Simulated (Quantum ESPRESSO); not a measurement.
**TiO₂: relaxation of cell and atoms (part 2 of 2)**

TiO₂ (C2/m, 12 atoms in the cell); Kohn-Sham DFT of a periodic cell, PBE with D3(BJ), PseudoDojo 0.4.1 SR PBE standard, no spin polarisation (Quantum ESPRESSO 7.5); cutoff 1142.88 eV, 4×4×2 k-mesh, fermi-dirac of 0.05 eV. The structure derives from a Materials Project entry.

Geometry of the input (Å; fractional positions):
```
6.1536  -1.8835  0.0000
6.1536  1.8835  0.0000
-1.9283  0.0000  6.3290
Ti 0.9001  0.9001  0.2896
Ti 0.1953  0.1953  0.2838
Ti 0.0999  0.0999  0.7104
Ti 0.8047  0.8047  0.7162
O  0.3619  0.3619  0.2934
O  0.2635  0.2635  0.6525
O  0.8672  0.8672  0.9953
O  0.7365  0.7365  0.3475
O  0.9416  0.9416  0.6300
O  0.1328  0.1328  0.0047
O  0.6381  0.6381  0.7066
O  0.0584  0.0584  0.3700
```

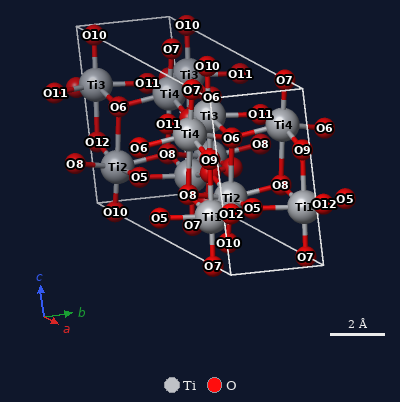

The input geometry (ball-and-stick view of the cell 2 times as large as that of the calculation, set on its symmetry axes, seen slightly off an axis; bonded neighbours outside the cell are drawn too; atoms are numbered from 1 in the order of the input).

What the program printed, continued:
```
     iteration # 11     ecut=    84.00 Ry     beta= 0.50
     Davidson diagonalization with overlap
     ethr =  5.75E-08,  avg # of iterations =  4.4

     total energy              =    -741.05395081 Ry
     estimated scf accuracy    <       0.00003946 Ry

     iteration # 12     ecut=    84.00 Ry     beta= 0.50
     Davidson diagonalization with overlap
     ethr =  4.11E-08,  avg # of iterations =  1.7

     total energy              =    -741.05395231 Ry
     estimated scf accuracy    <       0.00000448 Ry

     iteration # 13     ecut=    84.00 Ry     beta= 0.50
     Davidson diagonalization with overlap
     ethr =  4.67E-09,  avg # of iterations =  5.0

     total energy              =    -741.05395463 Ry
     estimated scf accuracy    <       0.00000239 Ry

     iteration # 14     ecut=    84.00 Ry     beta= 0.50
     Davidson diagonalization with overlap
     ethr =  2.49E-09,  avg # of iterations =  1.0

     total energy              =    -741.05395433 Ry
     estimated scf accuracy    <       0.00000100 Ry

     iteration # 15     ecut=    84.00 Ry     beta= 0.50
     Davidson diagonalization with overlap
     ethr =  1.04E-09,  avg # of iterations =  3.5

     total energy              =    -741.05395455 Ry
     estimated scf accuracy    <          8.6E-09 Ry

     iteration # 16     ecut=    84.00 Ry     beta= 0.50
     Davidson diagonalization with overlap
     ethr =  8.99E-12,  avg # of iterations =  6.5

     total energy              =    -741.05395456 Ry
     estimated scf accuracy    <       0.00000002 Ry

     iteration # 17     ecut=    84.00 Ry     beta= 0.50
     Davidson diagonalization with overlap
     ethr =  8.99E-12,  avg # of iterations =  3.7

     total energy              =    -741.05395456 Ry
     estimated scf accuracy    <          1.8E-10 Ry

     iteration # 18     ecut=    84.00 Ry     beta= 0.50
     Davidson diagonalization with overlap
     ethr =  1.90E-13,  avg # of iterations =  5.6

     total energy              =    -741.05395456 Ry
     estimated scf accuracy    <          2.0E-10 Ry

     iteration # 19     ecut=    84.00 Ry     beta= 0.50
     Davidson diagonalization with overlap
     ethr =  1.90E-13,  avg # of iterations =  1.7

     End of self-consistent calculation

          k = 0.0000 0.0000 0.0000 ( 12607 PWs)   bands (ev):

   -49.6216 -49.6090 -49.4998 -49.4936 -26.0725 -26.0168 -25.9860 -25.9067
   -25.8541 -25.8524 -25.8393 -25.8090 -25.7494 -25.7424 -25.7363 -25.7253
   -10.9603 -10.2529  -9.8485  -9.6998  -9.6473  -9.5628  -9.2959  -9.2008
     2.2500   2.3148   2.5645   2.6031   2.9489   3.1699   3.2165   3.3351
     3.5618   3.8978   4.4360   4.5125   4.5997   5.0815   5.0861   5.1118
     5.1728   5.2544   5.5356   5.5418   5.6526   5.6970   6.0818   6.2329
     9.2641   9.6223   9.8423   9.8746   9.9141  10.3818  10.9036  11.0817
    11.1968  11.2833  11.4600  11.6885  11.6887  12.2265

          k =-0.0008 0.0000-0.5109 ( 12614 PWs)   bands (ev):

   -49.6210 -49.6095 -49.5003 -49.4933 -26.0691 -26.0174 -25.9197 -25.9042
   -25.9009 -25.8557 -25.8501 -25.8212 -25.7525 -25.7445 -25.7325 -25.7238
   -10.8563 -10.3037  -9.9303  -9.7090  -9.6044  -9.5562  -9.3381  -9.1810
     2.2184   2.2947   2.4172   2.5491   3.1263   3.2136   3.2872   3.4510
     3.8058   3.8730   4.1832   4.5460   4.7454   4.8350   4.9451   5.1173
     5.2302   5.4550   5.5183   5.6598   5.7278   5.7805   5.8277   5.9990
     9.3961   9.6491   9.8158   9.9340   9.9624  10.2343  10.8657  10.8795
    11.0838  11.2885  11.4686  11.6640  11.6944  12.0570

          k = 0.1319 0.4307 0.0402 ( 12600 PWs)   bands (ev):

   -49.6193 -49.6074 -49.4982 -49.4938 -26.0635 -26.0117 -25.9818 -25.9223
   -25.9200 -25.9024 -25.8310 -25.8137 -25.7720 -25.7587 -25.7458 -25.7339
   -10.6254  -9.9502  -9.7373  -9.6313  -9.5140  -9.4283  -9.2659  -9.1977
     2.0347   2.2368   2.4232   2.5725   2.6431   2.9360   3.1655   3.2525
     3.4154   3.7216   3.9110   4.3023   4.3587   4.5367   4.6245   4.8665
     5.1180   5.2445   5.3553   5.5629   5.8168   5.9225   6.2282   6.2966
     9.6542   9.7176   9.8811   9.9823  10.0257  10.3277  10.6354  10.7148
    10.9120  11.0268  11.2147  11.3185  12.0419  12.6781

          k = 0.1312 0.4307-0.4707 ( 12592 PWs)   bands (ev):

   -49.6190 -49.6076 -49.4986 -49.4936 -26.0619 -26.0098 -25.9326 -25.9183
   -25.9103 -25.8976 -25.8904 -25.8297 -25.7758 -25.7545 -25.7477 -25.7298
   -10.5212  -9.9860  -9.7724  -9.6174  -9.5619  -9.4275  -9.2884  -9.1870
     2.0158   2.2836   2.4251   2.4564   2.5834   2.9758   3.1869   3.5778
     3.6253   3.8123   3.9276   4.0230   4.1314   4.3446   4.4802   4.9126
     5.1313   5.2969   5.5406   5.7251   5.7857   5.9292   6.1931   6.2931
     9.5952   9.7649   9.8221   9.9012  10.1207  10.1920  10.7724  10.8183
    10.8468  10.9851  11.1705  11.2382  11.7892  12.1776

          k =-0.2638-0.8613-0.0804 ( 12602 PWs)   bands (ev):

   -49.6171 -49.6058 -49.4953 -49.4952 -26.0533 -26.0085 -25.9836 -25.9783
   -25.9692 -25.9138 -25.8250 -25.8248 -25.7871 -25.7852 -25.7499 -25.7427
   -10.1985  -9.8110  -9.6358  -9.5092  -9.3203  -9.2934  -9.2362  -9.1881
     2.0413   2.0480   2.4620   2.4709   2.6541   2.8903   2.9810   3.1332
     3.2851   3.3172   3.5935   3.8333   3.8742   4.0352   4.4358   4.5065
     5.0699   5.1654   5.3233   5.4014   5.5544   5.9470   6.2117   6.2953
     9.6517   9.7139  10.1592  10.2079  10.4872  10.5627  10.6461  10.7624
    11.0335  11.3229  11.4993  11.5050  12.1702  12.4926

          k =-0.2646-0.8613-0.5914 ( 12592 PWs)   bands (ev):

   -49.6169 -49.6057 -49.4954 -49.4954 -26.0535 -26.0046 -25.9774 -25.9759
   -25.9280 -25.9007 -25.8772 -25.8438 -25.7946 -25.7790 -25.7493 -25.7388
   -10.1040  -9.7399  -9.6408  -9.5594  -9.3702  -9.3665  -9.2526  -9.1723
     2.1505   2.1521   2.4674   2.4835   2.6548   2.7504   2.7696   2.9036
     3.3031   3.4921   3.6558   3.9354   4.1147   4.1474   4.4179   4.4237
     4.7955   4.9251   5.1341   5.6318   5.7409   5.8981   6.3387   6.4207
     9.7086   9.7505  10.0077  10.2316  10.3637  10.4507  10.6764  10.7494
    11.1444  11.3525  11.4567  11.4792  11.9117  11.9202

          k = 0.2638 0.0000 0.0804 ( 12607 PWs)   bands (ev):

   -49.6208 -49.6095 -49.5000 -49.4938 -26.0579 -26.0024 -25.9716 -25.9163
   -25.8593 -25.8483 -25.8315 -25.8139 -25.7682 -25.7563 -25.7422 -25.7244
   -10.8642 -10.2609  -9.8810  -9.7457  -9.7030  -9.5347  -9.2790  -9.2118
     2.3039   2.4530   2.5851   2.6509   2.8991   3.0088   3.1483   3.1985
     3.6883   4.1751   4.3265   4.4879   4.7036   4.8928   4.9682   4.9724
     5.2932   5.3747   5.4950   5.5350   5.6316   5.7386   6.0385   6.2663
     9.3104   9.5750   9.8513   9.9659   9.9931  10.2738  10.8571  11.1252
    11.1713  11.2613  11.4841  11.7465  11.7787  12.1583

          k = 0.2631 0.0000-0.4305 ( 12590 PWs)   bands (ev):

   -49.6206 -49.6095 -49.5005 -49.4935 -26.0540 -25.9947 -25.9313 -25.9021
   -25.8868 -25.8580 -25.8491 -25.8299 -25.7699 -25.7509 -25.7443 -25.7228
   -10.7708 -10.3071  -9.9155  -9.7265  -9.7130  -9.5269  -9.3208  -9.2107
     2.2962   2.3848   2.4560   2.5685   2.9977   3.0856   3.1421   3.6370
     3.7416   4.1133   4.2981   4.5145   4.5226   4.7510   4.8527   5.1927
     5.3420   5.3609   5.3906   5.4968   5.6797   5.9168   6.0174   6.0945
     9.4491   9.6699   9.7955   9.9477   9.9714  10.1754  10.9160  10.9420
    10.9752  11.2114  11.5180  11.7333  11.7770  11.9575

          k =-0.1319-1.2920-0.0402 ( 12559 PWs)   bands (ev):

   -49.6185 -49.6079 -49.4984 -49.4940 -26.0460 -25.9980 -25.9602 -25.9303
   -25.9271 -25.9084 -25.8260 -25.8199 -25.7721 -25.7654 -25.7585 -25.7472
   -10.4480 -10.0679  -9.7984  -9.6431  -9.5322  -9.4172  -9.2423  -9.2141
     2.0140   2.2806   2.4933   2.6470   2.7745   2.9048   3.1355   3.2095
     3.3046   3.6190   4.0177   4.2694   4.3411   4.5416   4.5912   4.8089
     5.0464   5.2205   5.2891   5.7166   5.9466   6.0363   6.1514   6.1912
     9.5894   9.9171   9.9391   9.9736  10.0602  10.3175  10.5594  10.6960
    10.8414  11.0448  11.1250  11.3623  12.2324  12.4282

          k =-0.1327-1.2920-0.5511 ( 12604 PWs)   bands (ev):

   -49.6186 -49.6076 -49.4988 -49.4938 -26.0436 -25.9813 -25.9457 -25.9229
   -25.9117 -25.9013 -25.8706 -25.8452 -25.7753 -25.7647 -25.7550 -25.7432
   -10.3629 -10.0594  -9.7845  -9.6636  -9.5712  -9.4414  -9.2740  -9.2184
     2.0005   2.2930   2.4901   2.5610   2.6859   2.8980   3.1406   3.4755
     3.6709   3.8061   3.9010   4.0334   4.0683   4.4703   4.5989   4.6866
     4.9864   5.1232   5.5658   5.6880   5.9650   6.0236   6.2024   6.3858
     9.6453   9.8084   9.8455  10.0237  10.0557  10.2625  10.5902  10.6755
    10.8973  11.0891  11.1093  11.2549  11.7881  11.9581

          k =-0.0000-0.8613 0.0000 ( 12614 PWs)   bands (ev):

   -49.6171 -49.6058 -49.4953 -49.4952 -26.0537 -26.0080 -25.9855 -25.9757
   -25.9698 -25.9137 -25.8250 -25.8248 -25.7874 -25.7856 -25.7516 -25.7406
   -10.1993  -9.8083  -9.6356  -9.5090  -9.3374  -9.2787  -9.2362  -9.1879
     2.0334   2.1094   2.3598   2.5133   2.6559   2.8942   3.0347   3.0430
     3.2865   3.4570   3.4814   3.7145   3.7768   4.2318   4.4438   4.7685
     4.9053   5.1392   5.1968   5.3925   5.6252   5.9611   6.1991   6.3148
     9.4854   9.7184  10.1672  10.4420  10.5058  10.5329  10.6418  10.8781
    10.9015  11.2713  11.4671  11.5536  12.1599  12.4997

          k =-0.0008-0.8613-0.5109 ( 12590 PWs)   bands (ev):

   -49.6169 -49.6057 -49.4954 -49.4954 -26.0540 -26.0029 -25.9833 -25.9708
   -25.9283 -25.9004 -25.8772 -25.8438 -25.7951 -25.7790 -25.7513 -25.7367
   -10.1048  -9.7368  -9.6402  -9.5596  -9.3826  -9.3635  -9.2417  -9.1765
     2.1311   2.2345   2.3389   2.5302   2.6520   2.7252   2.8112   3.0290
     3.1840   3.4413   3.6678   3.9194   4.0967   4.1927   4.2861   4.4731
     4.7705   5.1882   5.2302   5.4965   5.6443   5.9419   6.2843   6.4312
     9.6807   9.6971   9.9660  10.3471  10.3885  10.4235  10.6789  11.0035
    11.0402  11.2146  11.4158  11.5146  11.9103  11.9499

          k =-0.5276-0.0000-0.1609 ( 12588 PWs)   bands (ev):

   -49.6199 -49.6101 -49.5002 -49.4940 -26.0405 -25.9948 -25.9423 -25.9252
   -25.8621 -25.8467 -25.8284 -25.8233 -25.7863 -25.7795 -25.7419 -25.7235
   -10.7253 -10.3343  -9.9127  -9.7721  -9.7118  -9.5517  -9.2495  -9.2350
     2.4230   2.5692   2.6106   2.7032   2.7201   3.0011   3.0778   3.2305
     3.5533   4.2592   4.3711   4.6677   4.7603   4.7727   4.7851   4.9472
     5.2775   5.4292   5.4752   5.5056   5.5454   5.7987   6.0297   6.3005
     9.4158   9.4602   9.9748  10.0458  10.0697  10.1390  10.8037  11.0033
    11.2918  11.3121  11.5073  11.7788  11.7851  11.9333

          k =-0.5284-0.0000-0.6718 ( 12612 PWs)   bands (ev):

   -49.6202 -49.6095 -49.5007 -49.4937 -26.0371 -25.9656 -25.9345 -25.9062
   -25.8739 -25.8598 -25.8486 -25.8446 -25.7885 -25.7715 -25.7439 -25.7218
   -10.6461 -10.3626  -9.8597  -9.8234  -9.7175  -9.5554  -9.2731  -9.2659
     2.3757   2.3946   2.5922   2.6894   2.7847   3.0200   3.0705   3.6733
     3.8019   3.9563   4.4271   4.4869   4.6303   4.6943   4.9787   5.1991
     5.2270   5.2304   5.3103   5.3376   5.5868   6.0255   6.2044   6.2098
     9.5405   9.6479   9.7945   9.9574   9.9845  10.0960  10.8346  11.0276
    11.1416  11.1437  11.5955  11.7176  11.7993  11.8255

     the Fermi energy is     7.7383 ev

!    total energy              =    -741.05395456 Ry
     estimated scf accuracy    <          1.1E-11 Ry
     smearing contrib. (-TS)   =      -0.00000000 Ry
     internal energy E=F+TS    =    -741.05395456 Ry

     The total energy is F=E-TS. E is the sum of the following terms:
     one-electron contribution =    -372.81288806 Ry
     hartree contribution      =     227.03547122 Ry
     xc contribution           =    -136.63912388 Ry
     ewald contribution        =    -458.46021645 Ry
     DFT-D3 Dispersion         =      -0.17719740 Ry

     convergence has been achieved in  19 iterations

     Forces acting on atoms (cartesian axes, Ry/au):

     atom    1 type  1   force =     0.00004445    0.00000000   -0.00004901
     atom    2 type  1   force =    -0.00015347   -0.00000000   -0.00003386
     atom    3 type  1   force =    -0.00004445    0.00000000    0.00004901
     atom    4 type  1   force =     0.00015347    0.00000000    0.00003386
     atom    5 type  2   force =     0.00007490   -0.00000000   -0.00002513
     atom    6 type  2   force =     0.00007758   -0.00000000   -0.00027025
     atom    7 type  2   force =     0.00028926   -0.00000000   -0.00014848
     atom    8 type  2   force =    -0.00007758    0.00000000    0.00027025
     atom    9 type  2   force =     0.00027669    0.00000000    0.00010070
     atom   10 type  2   force =    -0.00028926   -0.00000000    0.00014848
     atom   11 type  2   force =    -0.00007490    0.00000000    0.00002513
     atom   12 type  2   force =    -0.00027669    0.00000000   -0.00010070

     Total force =     0.000783     Total SCF correction =     0.000004

     Computing stress (Cartesian axis) and pressure

          total   stress  (Ry/bohr**3)                   (kbar)     P=       -0.17
  -0.00000103   0.00000000  -0.00000026           -0.15        0.00       -0.04
  -0.00000000  -0.00000229  -0.00000000           -0.00       -0.34       -0.00
  -0.00000026  -0.00000000  -0.00000013           -0.04       -0.00       -0.02

=------------------------------------------------------------------------------=
   JOB DONE.
=------------------------------------------------------------------------------=
```

Key numbers:

| quantity | value |
| --- | --- |
| outcome | converged |
| space group (tolerance 0.01 Å) | C2/m (12) |
| electrons treated | 96 |
| free energy | −10082.5527 eV |
| Fermi energy | 7.738 eV |
| gap on the k-point mesh | 2.83 eV |
| pressure | −0.02 GPa |
| final volume | 143.54 Å³ |
| largest force (length of the vector) at the end | 0.008 eV/Å |
| final cell | a = 6.381 Å, b = 6.381 Å, c = 6.587 Å, α = 106.27°, β = 106.27°, γ = 34.05° |
| hardware | 2 threads of Arm Neoverse V2, 24 GiB of memory available, shared host |
| wall time | 37 min (CPU time 74 min) |
| peak memory | 0.66 GiB |

Notes:

Points of doubt noted for this run: coarse mesh.
